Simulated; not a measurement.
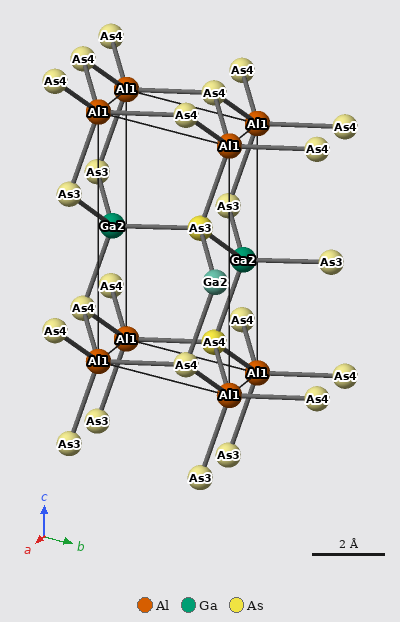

**Figure 1.** The structure as given in the input (ball-and-stick view of the reduced cell, seen slightly off an axis; neighbours outside the cell are drawn fainter; atoms are numbered from 1 in the order of the input). Near neighbours in the crystal (not all of them lie inside the picture): Al has 4 As at 2.48 Å; Ga has 4 As at 2.49 Å; As has 1 Al at 2.48 Å and 3 Ga at 2.49 Å; As has 3 Al at 2.48 Å and 1 Ga at 2.49 Å.

**What a change does: single-point calculation on AlGaAs2**

System: AlGaAs2 (4 atoms in the cell).
Method of run A: DFT, PBE, plane waves, PAW, no spin polarisation.

The structure derives from a Materials Project entry. Text and figures count atoms from 1; the logs count them from 0 in places.

Input file, run A:
```yaml
crystal:
  lattice:
    - [2.0294855626, 1.1723350316, 6.6180856102]
    - [-2.0290647279, 1.1725726115, 6.6179147206]
    - [0.0004161676, -2.3430976351, 6.6176801285]
  atoms:
    - { symbol: Al, position: [0.999679113, 0.9997721271, 0.9996182461] }
    - { symbol: Ga, position: [0.5000278198, 0.5000366704, 0.5003442551] }
    - { symbol: As, position: [0.1246361673, 0.1245063708, 0.1248507286] }
    - { symbol: As, position: [0.6256579, 0.6256858317, 0.6251877702] }
basis:
  ecutwfc: 420
kpoints:
  mp_grid: { grid: [6, 6, 6] }
hamiltonian:
  xc: pbe
scf:
  occupations: { method: gaussian, width: 0.05 }
  mixing: { preconditioner: none }
output:
  forces: true
  eigenvalues: true
  stress: true
```

Launched with:
```bash
dft run input.yaml --threads 1 --pin off --max-ram 2560MiB --backend cpu --events-out ev --progress --plain --runs-dir out
```

Hardware: 1 thread of Intel Xeon (Granite Rapids), 32 GiB of memory available, shared host.

Output, shortened to warnings, some set-up lines, iterations and results (run A):
```
Basis set: ecut = 420 eV, 1853 PW (Γ), FFT grids on a1−a2, a1−a3, a3, exchange–correlation on 60×60×96 points (8 copies of the dense FFT grid, shifted against one another)
Symmetry: 1 space group operations
k-points: 112 of 216 (time reversal used)
Initial density: superposition of atomic densities (neutral atoms: chi_scale 0, normalization atom), corrected by the library's trained network
[...]
SCF iter   1: F=—  HF=-14034.449729 eV  |F-HF|=—  |Δ(HF+E_count)|=         —  Δρ=1.67e-3  dr2=5.24e-3  ethr=1.77e-3  ⟨swp⟩=6.2  Hψ=13658  notcnv=0
SCF iter   2: F=—  HF=-14034.447696 eV  |F-HF|=—  |Δ(HF+E_count)|=   2.03e-3  Δρ=7.28e-4  dr2=7.96e-4  ethr=1.14e-5  ⟨swp⟩=2.0  Hψ=5741  notcnv=0  defer=87
SCF iter   3: F=—  HF=-14034.447567 eV  |F-HF|=—  |Δ(HF+E_count)|=   1.29e-4  Δρ=3.20e-4  dr2=2.10e-4  ethr=1.73e-6  ⟨swp⟩=2.0  Hψ=4480  notcnv=0
SCF iter   4: F=—  HF=-14034.447570 eV  |F-HF|=—  |Δ(HF+E_count)|=   2.86e-6  Δρ=1.66e-4  dr2=4.65e-5  ethr=4.57e-7  ⟨swp⟩=2.0  Hψ=3608  notcnv=0
SCF iter   5: F=—  HF=-14034.447596 eV  |F-HF|=—  |Δ(HF+E_count)|=   2.64e-5  Δρ=6.74e-5  dr2=5.11e-6  ethr=1.01e-7  ⟨swp⟩=2.0  Hψ=4480  notcnv=0
SCF iter   6: F=—  HF=-14034.447599 eV  |F-HF|=—  |Δ(HF+E_count)|=   3.43e-6  Δρ=2.06e-5  dr2=3.65e-7  ethr=1.11e-8  ⟨swp⟩=2.0  Hψ=3905  notcnv=0
SCF iter   7: F=-14034.447600 eV  HF=-14034.447600 eV  |F-HF|=5.01e-9  |Δ(HF+E_count)|=   4.96e-7  Δρ=5.35e-6  dr2=4.11e-8  ethr=2.17e-10  ⟨swp⟩=5.5  Hψ=13249  notcnv=0
SCF 1 converged in 7 iterations: F = -14034.447600 eV  dr2 = 4.11e-8
SCF converged after 7 iterations
Free energy (F): -14034.447600 eV
Harris-Foulkes:  -14034.447600 eV  (|F-HF|=5.01e-9)
Internal energy: -14034.447600 eV  (E = F + TS)
E sigma→0 (E₀):  -14034.447600 eV
Fermi energy:    7.118838 eV
--- Per-component energies (eV) ---
  E_band       = -605.656527
  E_kinetic    = 343.990624
  E_local      = -6462.862805  (includes V_loc(G=0)·N_el)
  E_nonlocal   = -905.607689
  E_hartree    = 3307.980138
  E_xc         = -266.400369
  E_vxc        = -244.380366  (∫ρ·V_xc dr)
  E_paw        = -6127.730552  (= ΣΔE_a)
  E_vpaw       = 47.242691  (= ΣTr[D̂ρ^β])
  E_aug_tail   = -0.000104  (compensation charges beyond the density's cutoff)
  E_ewald      = -3923.816844
  E_smearing   = -0.000000  (= −TS)
  E_closure    = 0.000000  (closes the sum)
  Σ components = -14034.447600   (vs F -14034.447600, Δ=0.00e0)
--- Forces (eV/Å), atoms counted from 1 ---
  atom   1  Al     0.00031190     0.00513609     0.00206616
  atom   2  Ga     0.00133418    -0.00046095    -0.00367984
  atom   3  As    -0.00160449     0.00192365     0.00099035
  atom   4  As    -0.00004156    -0.00659867     0.00062846
  max |Σ_I F_I| component: 5.14e-6 eV/Å
--- Stress (GPa, compression-positive) ---
        0.001973       0.004346      -0.002971
        0.004346      -0.009744      -0.005487
       -0.002971      -0.005478      -0.007214
  P = ⅓ Tr σ = -0.0050 GPa (-0.050 kbar)
```

The input of run B differs as follows (lines with − go, lines with + come):
```diff
-    - [2.0294855626, 1.1723350316, 6.6180856102]
-    - [-2.0290647279, 1.1725726115, 6.6179147206]
-    - [0.0004161676, -2.3430976351, 6.6176801285]
+    - [2.0285908593, 1.1712074787, 6.6239081417]
+    - [-2.0285908593, 1.1712074787, 6.6239081417]
+    - [0.0, -2.3424149574, 6.6239081417]
-    - { symbol: Al, position: [0.999679113, 0.9997721271, 0.9996182461] }
-    - { symbol: Ga, position: [0.5000278198, 0.5000366704, 0.5003442551] }
-    - { symbol: As, position: [0.1246361673, 0.1245063708, 0.1248507286] }
-    - { symbol: As, position: [0.6256579, 0.6256858317, 0.6251877702] }
+    - { symbol: Al, position: [1.0025666475, 1.0008292206, 0.9954055666] }
+    - { symbol: Ga, position: [0.4959345264, 0.4991071394, 0.5054817736] }
+    - { symbol: As, position: [0.1229249291, 0.1249562892, 0.1255637404] }
+    - { symbol: As, position: [0.628574897, 0.6251083508, 0.6235499194] }
-  mixing: { preconditioner: none }
```

What does this change do to the results?

With the same functional and potentials, run B lies 0.41 meV per atom higher. The largest force goes from 0.007 to 0.123 eV/Å. The number of SCF iterations is the same.

Output, shortened to warnings, some set-up lines, iterations and results (run B):
```
Basis set: ecut = 420 eV, 1853 PW (Γ), FFT grids on a1−a3, a2−a3, a3, exchange–correlation on 60×60×96 points (8 copies of the dense FFT grid, shifted against one another)
Symmetry: 1 space group operations
k-points: 112 of 216 (time reversal used)
Initial density: superposition of atomic densities (neutral atoms: chi_scale 0, normalization atom), corrected by the library's trained network
[...]
SCF iter   1: F=—  HF=-14034.448117 eV  |F-HF|=—  |Δ(HF+E_count)|=         —  Δρ=1.67e-3  dr2=5.29e-3  ethr=1.77e-3  ⟨swp⟩=6.3  Hψ=13707  notcnv=0
SCF iter   2: F=—  HF=-14034.446114 eV  |F-HF|=—  |Δ(HF+E_count)|=   2.00e-3  Δρ=8.79e-4  dr2=1.28e-3  ethr=1.15e-5  ⟨swp⟩=2.0  Hψ=4769  notcnv=0
SCF iter   3: F=—  HF=-14034.446046 eV  |F-HF|=—  |Δ(HF+E_count)|=   6.86e-5  Δρ=5.16e-4  dr2=2.46e-4  ethr=2.78e-6  ⟨swp⟩=2.0  Hψ=4480  notcnv=0
SCF iter   4: F=—  HF=-14034.445922 eV  |F-HF|=—  |Δ(HF+E_count)|=   1.24e-4  Δρ=1.81e-4  dr2=4.32e-5  ethr=5.36e-7  ⟨swp⟩=2.0  Hψ=4480  notcnv=0
SCF iter   5: F=—  HF=-14034.445975 eV  |F-HF|=—  |Δ(HF+E_count)|=   5.28e-5  Δρ=5.98e-5  dr2=3.40e-6  ethr=9.40e-8  ⟨swp⟩=2.0  Hψ=5600  notcnv=0
SCF iter   6: F=—  HF=-14034.445976 eV  |F-HF|=—  |Δ(HF+E_count)|=   1.31e-6  Δρ=2.13e-5  dr2=5.22e-7  ethr=7.39e-9  ⟨swp⟩=2.0  Hψ=5600  notcnv=0
SCF iter   7: F=-14034.445976 eV  HF=-14034.445976 eV  |F-HF|=1.22e-7  |Δ(HF+E_count)|=   1.65e-7  Δρ=7.47e-6  dr2=3.89e-8  ethr=2.17e-10  ⟨swp⟩=5.4  Hψ=13387  notcnv=0
SCF 1 converged in 7 iterations: F = -14034.445976 eV  dr2 = 3.89e-8
SCF converged after 7 iterations
Free energy (F): -14034.445976 eV
Harris-Foulkes:  -14034.445976 eV  (|F-HF|=1.22e-7)
Internal energy: -14034.445976 eV  (E = F + TS)
E sigma→0 (E₀):  -14034.445976 eV
Fermi energy:    7.132465 eV
--- Per-component energies (eV) ---
  E_band       = -605.624799
  E_kinetic    = 343.994918
  E_local      = -6458.523849  (includes V_loc(G=0)·N_el)
  E_nonlocal   = -905.602991
  E_hartree    = 3305.825624
  E_xc         = -266.398850
  E_vxc        = -244.377076  (∫ρ·V_xc dr)
  E_paw        = -6127.737385  (= ΣΔE_a)
  E_vpaw       = 47.228266  (= ΣTr[D̂ρ^β])
  E_aug_tail   = -0.000103  (compensation charges beyond the density's cutoff)
  E_ewald      = -3926.003340
  E_smearing   = -0.000000  (= −TS)
  E_closure    = 0.000000  (closes the sum)
  Σ components = -14034.445976   (vs F -14034.445976, Δ=0.00e0)
--- Forces (eV/Å), atoms counted from 1 ---
  atom   1  Al     0.02808953    -0.06193722     0.02964189
  atom   2  Ga     0.02130518     0.12103103     0.00597349
  atom   3  As    -0.01123734    -0.10399986     0.02894079
  atom   4  As    -0.03815753     0.04490542    -0.06456336
  max |Σ_I F_I| component: 7.20e-6 eV/Å
--- Stress (GPa, compression-positive) ---
        0.029757      -0.053858       0.034282
       -0.053858       0.133297       0.042250
        0.034282       0.042258      -0.162991
  P = ⅓ Tr σ = 0.0000 GPa (0.000 kbar)
```

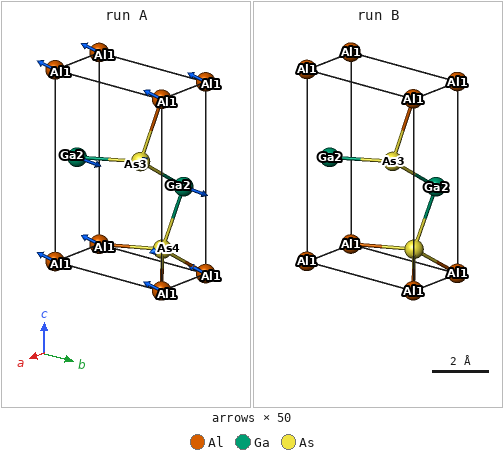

**Figure 2.** The two input geometries at one scale (ball-and-stick view of the reduced cell, seen slightly off an axis). The blue arrows on the first give the shifts of the atoms relative to the cell, with their mean removed, magnified 50 times. Ga2 moves most relative to the cell: 0.019 Å. Largest moves by element: Ga 0.019 Å, Al 0.015 Å, As 0.011 Å. (The mean shift of all atoms is removed.) The drawn cell changes at constant volume: a = b 4.059 → 4.057 Å (0.0 %), c 7.020 → 7.026 Å (+0.1 %). Among the contacts that change: Ga2–As3 2.489 → 2.475 Å, Al1–As4 2.480 → 2.471 Å.

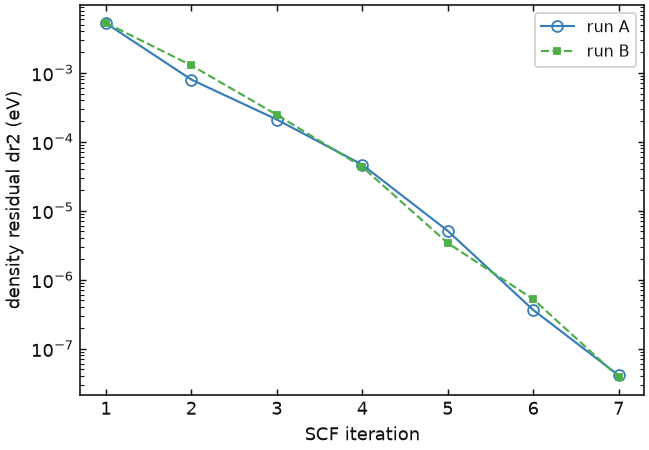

**Figure 3.** Convergence of the two runs: density residual dr2 against the SCF iteration. Run A takes 7 iterations in all, and run B takes 7.

The two runs side by side:

```csv
quantity,run A,run B
outcome,converged,converged
free energy per atom (eV),−3508.6119,−3508.6115
gap on the mesh (eV),0.68,0.67
pressure (GPa),0.00,0.00
largest force (eV/Å),0.007,0.123
SCF iterations,7,7
irreducible k-points,112,112
plane waves at Γ,1853,1853
wall time (shared host),11 s,11 s
```
